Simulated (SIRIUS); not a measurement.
# GaN (F-43m) in SIRIUS: equation of state, part 2 of 2

SIRIUS 7.12.0.

### 3 Single point, PBEsol, 10.99 Å³/atom (volume scaled by 0.96)

sirius.json reads:

```json
{
  "control": {
    "processing_unit": "cpu",
    "verbosity": 2,
    "num_bands_to_print": 16,
    "print_forces": true,
    "print_stress": true
  },
  "parameters": {
    "electronic_structure_method": "pseudopotential",
    "xc_functionals": ["XC_GGA_X_PBE_SOL", "XC_GGA_C_PBE_SOL"],
    "gk_cutoff": 9.2,
    "pw_cutoff": 18.4,
    "ngridk": [10, 10, 10],
    "shiftk": [0, 0, 0],
    "smearing": "fermi_dirac",
    "smearing_width": 0.0018374661,
    "num_bands": 16,
    "num_mag_dims": 0,
    "num_dft_iter": 100,
    "energy_tol": 1e-08,
    "density_tol": 1e-06
  },
  "iterative_solver": {
    "type": "davidson",
    "min_tolerance": 1e-10
  },
  "mixer": {
    "type": "anderson",
    "beta": 0.7,
    "max_history": 8
  },
  "settings": {
    "tol_ne": 1e-10,
    "pseudo_grid_cutoff": 6.5
  },
  "unit_cell": {
    "lattice_vectors": [
      [0.0, 4.200944631207, 4.200944631207],
      [4.200944631207, 0.0, 4.200944631207],
      [4.200944631207, 4.200944631207, 0.0]
    ],
    "atom_coordinate_units": "lattice",
    "atom_types": ["Ga", "N"],
    "atom_files": {
      "N": "N.json",
      "Ga": "Ga.json"
    },
    "atoms": {
      "Ga": [
        [0.0, 0.0, 0.0]
      ],
      "N": [
        [0.25, 0.25, 0.25]
      ]
    }
  }
}
```

Potentials or basis: PseudoDojo 0.4.1 PBEsol standard (scalar relativistic).

Run with:

```bash
> upf_to_json N.upf
> upf_to_json Ga.upf
> OMP_NUM_THREADS=1 sirius.scf --input=sirius.json --output=out.json --task=0
```

It took 23 s on 1 thread of Intel Xeon Platinum 8488C (Sapphire Rapids), shared host; peak memory 0.23 GiB.

It converged, with:

| Quantity | Value |
| --- | --- |
| Free energy | -2360.0315 eV |
| Pressure | 7.3 GPa |
| Band gap on the k mesh | 1.97 eV |

### 4 Single point, PBEsol, 11.21 Å³/atom (volume scaled by 0.98)

sirius.json: that of step 3 with these lines changed.

```diff
@@ -38,5 +38,5 @@
     "lattice_vectors": [
-      [0.0, 4.200944631207, 4.200944631207],
-      [4.200944631207, 0.0, 4.200944631207],
-      [4.200944631207, 4.200944631207, 0.0]
+      [0.0, 4.229917578613, 4.229917578613],
+      [4.229917578613, 0.0, 4.229917578613],
+      [4.229917578613, 4.229917578613, 0.0]
     ],
```

Potentials or basis: PseudoDojo 0.4.1 PBEsol standard (scalar relativistic).

Run with:

```bash
> upf_to_json N.upf
> upf_to_json Ga.upf
> OMP_NUM_THREADS=1 sirius.scf --input=sirius.json --output=out.json --task=0
```

What it wrote:

```text
[info] SIRIUS version : 7.12.0
[info] number of MPI ranks           : 1
[info] MPI grid                      : 1 1
[info] maximum number of OMP threads : 1
[fft] FFT context for density and potential
[fft] =====================================
[fft]   comm size                             : 1
[fft]   plane wave cutoff                     : 18.4
[fft]   grid size                             : 40 40 40   total : 64000
[fft]   grid limits                           : -19 20   -19 20   -19 20
[fft]   number of G-vectors within the cutoff : 8025
[fft]   local number of G-vectors             : 8025
[fft]   number of G-shells                    : 463
[fft] FFT context for coarse grid
[fft] =====================================
[fft]   comm size                             : 1
[fft]   plane wave cutoff                     : 18.4
[fft]   grid size                             : 40 40 40   total : 64000
[... 407 lines left out ...]
[ground_state]     0.00000060861.312601   -0.000000
[ground_state]     0.000000   -0.00000060861.312601
[ground_state] === stress_us_nl ===
[ground_state] 60861.312601    0.000000    0.000000
[ground_state]     0.00000060861.312601   -0.000000
[ground_state]     0.000000   -0.00000060861.312601
[ground_state] === stress_total ===
[ground_state]   -29.581784    0.000000    0.000000
[ground_state]     0.000000  -29.581784   -0.000000
[ground_state]     0.000000   -0.000000  -29.581784
[ground_state] ==== total Forces in Ha/bohr =====
[ground_state] atom:    0, force:      -0.0000000     -0.0000000      0.0000000
[ground_state] atom:    1, force:      -0.0000000      0.0000000     -0.0000000
[ground_state] ==== ultrasoft contribution from Qij =====
[ground_state] atom:    0, force:       0.0000000      0.0000000      0.0000000
[ground_state] atom:    1, force:       0.0000000      0.0000000      0.0000000
[ground_state] ==== non-local contribution from Beta-projector =====
[ground_state] atom:    0, force:       0.0000000      0.0000000      0.0000000
[ground_state] atom:    1, force:      -0.0000000      0.0000000      0.0000000
[ground_state] ==== contribution from local potential =====
[ground_state] atom:    0, force:      -0.0000000     -0.0000000      0.0000000
[ground_state] atom:    1, force:       0.0000000      0.0000000      0.0000000
[ground_state] ==== contribution from core density =====
[ground_state] atom:    0, force:       0.0000000      0.0000000      0.0000000
[ground_state] atom:    1, force:       0.0000000      0.0000000      0.0000000
[ground_state] ==== Ewald forces from ions =====
[ground_state] atom:    0, force:       0.0000000      0.0000000      0.0000000
[ground_state] atom:    1, force:       0.0000000      0.0000000      0.0000000
[~DFT_ground_state] local op. applied: 20215
[~DFT_ground_state] evp. work count: 5389.05
[~DFT_ground_state] number of iterative solver steps: 1187
```

Run time: 23 s. Hardware: 1 thread of Intel Xeon Platinum 8488C (Sapphire Rapids), shared host; peak memory 0.24 GiB.

Results:

| Item | Value |
| --- | --- |
| Free energy | -2360.0461 eV |
| Pressure | 3.0 GPa |
| Band gap on the k mesh | 1.84 eV |

### 5 Single point, PBEsol, 11.67 Å³/atom (volume scaled by 1.02)

sirius.json: that of step 4 with these lines changed.

```diff
@@ -38,5 +38,5 @@
     "lattice_vectors": [
-      [0.0, 4.229917578613, 4.229917578613],
-      [4.229917578613, 0.0, 4.229917578613],
-      [4.229917578613, 4.229917578613, 0.0]
+      [0.0, 4.28670177166, 4.28670177166],
+      [4.28670177166, 0.0, 4.28670177166],
+      [4.28670177166, 4.28670177166, 0.0]
     ],
```

Run with:

```bash
> upf_to_json N.upf
> upf_to_json Ga.upf
> OMP_NUM_THREADS=1 sirius.scf --input=sirius.json --output=out.json --task=0
```

It took 24 s on 1 thread of Intel Xeon Platinum 8488C (Sapphire Rapids), shared host; peak memory 0.24 GiB.

The run converged. Its results:

* Free energy: -2360.0412 eV
* Pressure: -4.4 GPa
* Band gap on the k mesh: 1.58 eV

### 6 Single point, PBEsol, 11.90 Å³/atom (volume scaled by 1.04)

sirius.json: that of step 5 with these lines changed.

```diff
@@ -38,5 +38,5 @@
     "lattice_vectors": [
-      [0.0, 4.28670177166, 4.28670177166],
-      [4.28670177166, 0.0, 4.28670177166],
-      [4.28670177166, 4.28670177166, 0.0]
+      [0.0, 4.314538277459, 4.314538277459],
+      [4.314538277459, 0.0, 4.314538277459],
+      [4.314538277459, 4.314538277459, 0.0]
     ],
```

Potentials or basis: PseudoDojo 0.4.1 PBEsol standard (scalar relativistic).

Run with:

```bash
> upf_to_json N.upf
> upf_to_json Ga.upf
> OMP_NUM_THREADS=1 sirius.scf --input=sirius.json --output=out.json --task=0
```

It took 25 s on 1 thread of Intel Xeon Platinum 8488C (Sapphire Rapids), shared host; peak memory 0.25 GiB.

Results (log left out):

```
Free energy            : -2360.0241 eV
Pressure               : -7.5 GPa
Band gap on the k mesh : 1.45 eV
```

### 7 Single point, PBEsol, 12.13 Å³/atom (volume scaled by 1.06)

sirius.json: that of step 6 with these lines changed.

```diff
@@ -38,5 +38,5 @@
     "lattice_vectors": [
-      [0.0, 4.314538277459, 4.314538277459],
-      [4.314538277459, 0.0, 4.314538277459],
-      [4.314538277459, 4.314538277459, 0.0]
+      [0.0, 4.342020153852, 4.342020153852],
+      [4.342020153852, 0.0, 4.342020153852],
+      [4.342020153852, 4.342020153852, 0.0]
     ],
```

Run with:

```bash
> upf_to_json N.upf
> upf_to_json Ga.upf
> OMP_NUM_THREADS=1 sirius.scf --input=sirius.json --output=out.json --task=0
```

Run time: 26 s. Hardware: 1 thread of Intel Xeon Platinum 8488C (Sapphire Rapids), shared host; peak memory 0.26 GiB.

The run converged. Its results:

```yaml
Free_energy: -2359.9985 eV
Pressure: -10.3 GPa
Band_gap_on_the_k_mesh: 1.33 eV
```

### 8 Equation of state, PBEsol

Potentials or basis: PseudoDojo 0.4.1 PBEsol standard (scalar relativistic).

This step only gathers the single runs of the series.

What came out:

```
Equilibrium volume                      : 11.39 Å³/atom
Bulk modulus                            : 188 GPa
Pressure derivative of the bulk modulus : 4.4
```

Energy against volume, from the lowest point:
| volume (Å³/atom) | energy (meV/atom) |
| --- | --- |
| 10.757 | 22.51 |
| 10.986 | 8.70 |
| 11.215 | 1.42 |
| 11.444 | 0.00 |
| 11.673 | 3.84 |
| 11.902 | 12.39 |
| 12.131 | 25.18 |

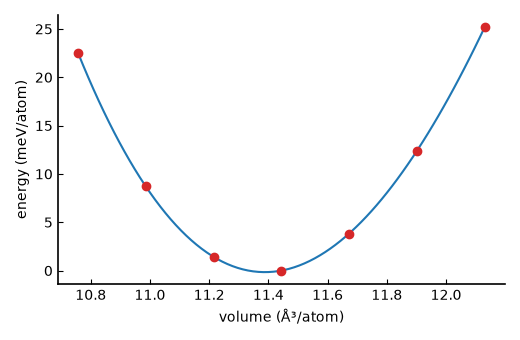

The points and the Birch-Murnaghan fit.

Zero-point motion and thermal expansion aren't in these numbers.
